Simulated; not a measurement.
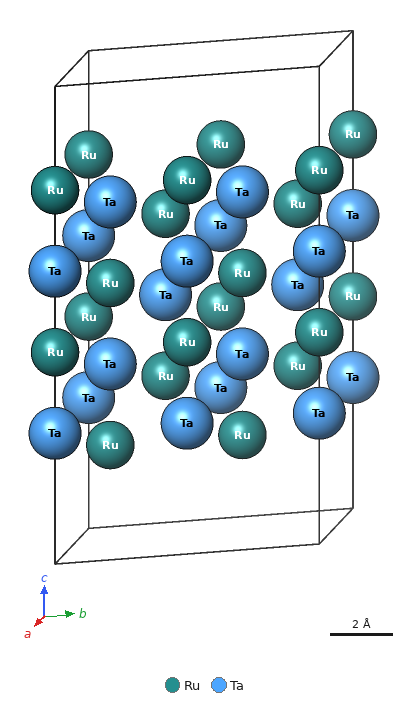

*The structure as given in the input (spheres-only view of the 1 × 2 repeat of the cell, with the vacuum cut short, seen slightly off an axis). An atom can appear more than once, as a periodic image.*

## Ta5Ru6: single-point calculation (part 1 of 2)

- system: Ta5Ru6 (slab, 11 atoms in the cell)
- method: DFT r2SCAN, scalar-relativistic, plane waves, PAW, no spin polarisation

The structure derives from an entry of the Crystallography Open Database. It belongs to a series of runs on one base structure; here: vacuum: 10. Figures and captions count atoms from 1; the log counts them from 0 in places.

### Output
```
Engine: dft, x86_64-unknown-linux-gnu
Pseudopotentials: kind: paw
Pseudopotential: Ru, paw, valence charge 16, recommended cutoff 500 eV (meta_gga), Ru.paw
Pseudopotential: Ta, paw, valence charge 13, recommended cutoff 500 eV (meta_gga), Ta.paw
Functional definition: r2SCAN
  parameter k0 = 0.174
  parameter k1 = 0.065
  parameter a1 = 4.9479
  exchange = r2scan_x(k0 = k0, k1 = k1, a1 = a1)
  correlation = r2scan_c
Crystal: 11 atoms, lattice volume = 329.398 Å³
Basis set: ecut = 500 eV, 8331 PW (Γ), exchange–correlation on 144×144×576 points (64 copies of the dense FFT grid, shifted against one another)
Bands: 97, of which v1, the nominal top of the filled ones, is band 81 counted from 1 (80 counted from 0)
Symmetry: 6 space group operations
k-points: 12 of 81 (time reversal used)
Non-local potential: Ru, projectors of the file, l = 0: 3, l = 1: 2, l = 2: 2, l = 3: 1
Non-local potential: Ta, projectors of the file, l = 0: 3, l = 1: 2, l = 2: 2, l = 3: 1
PAW form: soft (Blöchl's): semilocal exchange-correlation on the pseudo side does not see the compensation charge
PAW frozen core: Ru, regenerated for the run's functional (the file was generated under x = pbe(κ = 0.804, μ = 0.2195149727645171), c = pbe(β = 0.06672455060314922))
PAW frozen core: Ta, regenerated for the run's functional (the file was generated under x = pbe(κ = 0.804, μ = 0.2195149727645171), c = pbe(β = 0.06672455060314922))
PAW one-centre angular grid: Ru, 590 points (default); XC on 160 Gauss nodes
PAW one-centre angular grid: Ta, 590 points (default); XC on 160 Gauss nodes
Initial density: superposition of atomic densities (neutral atoms: chi_scale 0, normalization atom), corrected by the library's trained network
Initial wavefunctions: pseudopotential atomic-orbital guess
Functional: x = r2scan, c = r2scan; τ floored in thin density (d = 2e-4 eV/Å³)
SCF iter   1: F=—  HF=-85063.007770 eV  |F-HF|=—  |Δ(HF+E_count)|=         —  Δρ=8.18e-3  dr2=1.30e0  dr2_τ=1.64e-1  ethr=1.77e-3  p=0.000 e·Å  D=5.49e-14 V/Å  ΔV_dip=-0.00 eV  dr2_dipole=7.11e-7  V_vac-E_F(+/−)=4.07/4.07 eV  ⟨swp⟩=7.3  Hψ=4770  notcnv=0
efield: sawtooth ramp at fractional position 0.9800 (placed from the atoms, in the widest stretch of the axis that holds none; the zero of the levels goes with the place), width 0.0400; the density the first Hamiltonian is built on has a dipole p = 0.000 e·Å; the dipole correction subtracts the counter field D = 5.49e-14 V/Å, which shifts the + side's vacuum level by -0.00 eV against the − side's; the planar-averaged density in the ramp window peaks in size at 1.6e-4 e/Å³
preconditioner: auto → LDOS  [metal: Δε(μ)=0.002 eV  Ē_g=4.401 eV  σ=0.100 eV  W_gap=0.01  n_scr=80 (ndim 8)  ℏωp=17.5 eV  f_vac=0.390  D(μ)=12.44/eV (n_scr^D=92)  β→1.0]
SCF iter   2: F=—  HF=-85063.079742 eV  |F-HF|=—  |Δ(HF+E_count)|=   7.20e-2  Δρ=3.87e-3  dr2=8.31e-2  dr2_τ=8.41e-3  ethr=8.09e-4  p=0.000 e·Å  D=2.70e-5 V/Å  ΔV_dip=-0.00 eV  dr2_dipole=7.21e-7  V_vac-E_F(+/−)=4.35/4.35 eV  ⟨swp⟩=2.1  Hψ=1517  notcnv=0  defer=78
SCF iter   3: F=—  HF=-85063.088347 eV  |F-HF|=—  |Δ(HF+E_count)|=   8.60e-3  Δρ=3.56e-3  dr2=7.62e-2  dr2_τ=1.04e-2  ethr=5.16e-5  p=-0.000 e·Å  D=-7.97e-6 V/Å  ΔV_dip=0.00 eV  dr2_dipole=1.63e-9  V_vac-E_F(+/−)=4.39/4.39 eV  ⟨swp⟩=3.3  Hψ=2394  notcnv=0  defer=78
SCF iter   4: F=—  HF=-85063.081912 eV  |F-HF|=—  |Δ(HF+E_count)|=   6.44e-3  Δρ=3.72e-4  dr2=1.53e-3  dr2_τ=1.25e-4  ethr=4.73e-5  p=0.000 e·Å  D=1.08e-6 V/Å  ΔV_dip=-0.00 eV  dr2_dipole=8.76e-8  V_vac-E_F(+/−)=4.43/4.43 eV  ⟨swp⟩=2.0  Hψ=1406  notcnv=0  defer=78
SCF iter   5: F=—  HF=-85063.082227 eV  |F-HF|=—  |Δ(HF+E_count)|=   3.15e-4  Δρ=1.77e-4  dr2=3.34e-4  dr2_τ=1.07e-5  ethr=9.48e-7  p=0.000 e·Å  D=2.08e-6 V/Å  ΔV_dip=-0.00 eV  dr2_dipole=1.38e-9  V_vac-E_F(+/−)=4.47/4.47 eV  ⟨swp⟩=3.2  Hψ=1935  notcnv=0  defer=78
SCF iter   6: F=—  HF=-85063.082243 eV  |F-HF|=—  |Δ(HF+E_count)|=   1.67e-5  Δρ=6.66e-5  dr2=3.13e-5  dr2_τ=2.01e-6  ethr=2.08e-7  p=0.000 e·Å  D=4.73e-7 V/Å  ΔV_dip=-0.00 eV  dr2_dipole=9.68e-11  V_vac-E_F(+/−)=4.47/4.47 eV  ⟨swp⟩=2.1  Hψ=1487  notcnv=0  defer=78
SCF iter   7: F=—  HF=-85063.082239 eV  |F-HF|=—  |Δ(HF+E_count)|=   4.77e-6  Δρ=1.82e-5  dr2=3.14e-6  dr2_τ=1.20e-7  ethr=1.94e-8  p=0.000 e·Å  D=5.81e-7 V/Å  ΔV_dip=-0.00 eV  dr2_dipole=1.87e-11  V_vac-E_F(+/−)=4.47/4.47 eV  ⟨swp⟩=2.3  Hψ=1575  notcnv=0  defer=77
SCF iter   8: F=—  HF=-85063.082239 eV  |F-HF|=—  |Δ(HF+E_count)|=   7.55e-7  Δρ=7.68e-6  dr2=4.41e-7  dr2_τ=2.63e-8  ethr=1.95e-9  p=0.000 e·Å  D=1.21e-7 V/Å  ΔV_dip=-0.00 eV  dr2_dipole=8.56e-12  V_vac-E_F(+/−)=4.47/4.47 eV  ⟨swp⟩=2.8  Hψ=1683  notcnv=0  defer=77
SCF iter   9: F=-85063.082239 eV  HF=-85063.082239 eV  |F-HF|=1.30e-7  |Δ(HF+E_count)|=   2.09e-7  Δρ=2.52e-6  dr2=3.23e-8  dr2_τ=2.31e-9  ethr=6.21e-11  p=0.000 e·Å  D=6.82e-8 V/Å  ΔV_dip=-0.00 eV  dr2_dipole=3.65e-13  V_vac-E_F(+/−)=4.47/4.47 eV  ⟨swp⟩=20.8  Hψ=10621  notcnv=0
WARN: efield: at this solve's end the planar-averaged density reaches 1.01e-4 e/Å³ inside the ramp window [0.9277, 0.0723] (bound 1e-5 e/Å³); the window's nearer edge stands 3.62 Å from this solve's nearest atom along the axis. Its work functions, free energy, forces, stress, dipole, levels and responses can be off, and this figure does not tell by how much. The cell may have no vacuum along `efield.axis`. A short vacuum, a low `basis.ecutwfc` or `basis.ecutrho_ratio` and negative occupations (`scf.occupations.method`) can put density there. See the manual's quickstart, § The vacuum guard
SCF 1 converged in 9 iterations: F = -85063.082239 eV  dr2 = 3.23e-8
  greatest PAW one-centre occupation: 0.998 electrons in one spin orbital (limit 2), on the Ru atom at site 10 (counted from 0), in its partial waves of l = 1
WARN: The output density's exchange-correlation potential varies sharply where the density is thin. Do not read a vacuum level from v_tot or v_xc, or from such a field of the output density. On a cell that repeats whose density bears no net charge and no dipole along the vacuum's axis use v_es (v_loc + v_h of the components); under efield.dipole_correction with no amplitude use v_es + v_field, which holds any external_charges[].barrier, or the levels of the report's work_function block, which leave it out; under a non-zero efield.amplitude the vacuum is tilted and has no level; on a cell that repeats and bears such a dipole with no correction it is tilted too, and efield.dipole_correction with no amplitude gives each side of its ramp a level where efield: is served; in a cell that repeats whose density bears a net charge (total_charge, or a fill off its count) it is curved and has none; of a slab under crystal.periodic whose density bears no net charge use v_es, which has a level on each side, short of where the two are joined; of another it falls or rises all the way out and has none; of a slab beside external_charges read slab_vacuum_level instead, which it has where they leave it neutral. The grid or the basis barely resolves most such structure, and the values can differ between equally converged runs; as a rule a tighter scf.convergence.dr2_threshold does not remove it. Where the density itself ripples (under the LDA too) a higher basis.ecutwfc lessens it. The files hold the spikes' plane waves up to the density's cutoff. Files: v_tot_of_output_density and the like, and their columns of v_z.tsv (output.write_potential); v_xc_of_output_density and the like, and their columns of v_comp_z.tsv (output.write_potential_components). Measured: with its Gaussian average of σ = 0.25 Å subtracted twice, the exchange-correlation potential is over 0.1 eV at 20650 of the grid points where the equally averaged density (valence and model cores) is under 1e-3 e/Å³, and 2.36 eV at the most among them, at an averaged density of 1.0e-5 e/Å³. The input density's (outcome.potential() and, of a run that writes arrays, v_tot and v_xc) is over 0.1 eV, so measured, at 19296 points of its own thin density, 2.85 eV at the most. See output.write_potential in the manual, Limitations
SCF converged after 9 iterations
Free energy (F): -85063.082239 eV
Harris-Foulkes:  -85063.082239 eV  (|F-HF|=1.30e-7)
Internal energy: -85063.023988 eV  (E = F + TS)
E sigma→0 (E₀):  -85063.053114 eV
Entropy (-TS):   -0.058251 eV (-5.296 meV/atom)
Fermi energy:    9.183232 eV
Dipole field:    D = -0.000001 V/Å  (p = -0.000001 e·Å, saw-weighted, corrected)
Work function:   Φ+ = 4.4704 eV (in doubt: plateau slope 1.1e-2 eV/Å)   Φ− = 4.4709 eV
Levels:          The Fermi level and band energies are counted from a zero that moves with the ramp; work functions are not
Vacuum region:   at the solve's end the planar-averaged density reaches 1.01e-4 e/Å³ inside the ramp window [0.9277, 0.0723] (bound 1e-5 e/Å³)
--- Per-component energies (eV) ---
  E_band       = -3046.315719
  E_kinetic    = 4905.433583
  E_local      = -106935.066402  (includes V_loc(G=0)·N_el)
  E_nonlocal   = 2136.684558
  E_hartree    = 50675.413562
  E_xc         = -2116.401641
  E_vxc        = -2696.172911  (∫ρ·V_xc dr)
  E_paw        = -62990.476313  (= ΣΔE_a)
  E_vpaw       = -1976.822715  (= ΣTr[D̂ρ^β])
  E_aug_tail   = 0.000835  (compensation charges beyond the density's cutoff)
  E_vtau       = 168.804896  (kinetic-family band-sum trace: ∫τ·v_τ [+ j·A + Jᵃ·Aᵃ] dr)
  E_efield     = 0.000000  (sawtooth field / dipole correction)
  E_vefield    = 0.000000  (∫n·V_field dr)
  E_ewald      = 29267.034964
  E_core_change = -5.647135  (= ΣΔE_core)
  E_smearing   = -0.058251  (= −TS)
  E_closure    = -0.000000  (closes the sum)
  Σ components = -85063.082239   (vs F -85063.082239, Δ=0.00e0)
--- Forces (eV/Å), atoms counted from 1 ---
  atom   1  Ru    -0.00000000    -0.00000000     2.90855098
  atom   2  Ta    -0.00000000    -0.00000000    -0.98918354
  atom   3  Ru    -0.00000000    -0.00000000    -0.03918290
  atom   4  Ta    -0.00000000    -0.00000000    -1.48606265
  atom   5  Ru     0.00000000     0.00000000    -0.19751766
  atom   6  Ta    -0.00000000    -0.00000000    -0.00000013
  atom   7  Ru    -0.00000000    -0.00000000     0.19751773
  atom   8  Ta     0.00000000     0.00000000     1.48606297
  atom   9  Ru     0.00000000     0.00000000     0.03918245
  atom  10  Ta     0.00000000     0.00000000     0.98918246
  atom  11  Ru     0.00000000     0.00000000    -2.90855244
  max |Σ_I F_I| component: 2.74e-6 eV/Å
--- Stress (GPa, compression-positive) ---
       -6.357491      -0.000000       0.000000
       -0.000000      -6.357491       0.000000
        0.000000       0.000000      -6.466861
  P = ⅓ Tr σ = -6.3939 GPa (-63.939 kbar)
--- Band table (eV; the first three rows and the last of 12) ---
```

Run time: the r2SCAN single point behind this (11 atoms in its input) needed 34 s of wall time on 2 threads of Intel Xeon Platinum 8488C (Sapphire Rapids), with a peak memory of 1.5 GiB. Command: `dft run input.yaml --threads 2 --pin off --max-ram 5120MiB --backend cpu --events-out ev --progress --plain --runs-dir out`. The host was shared, and the program was a development build.
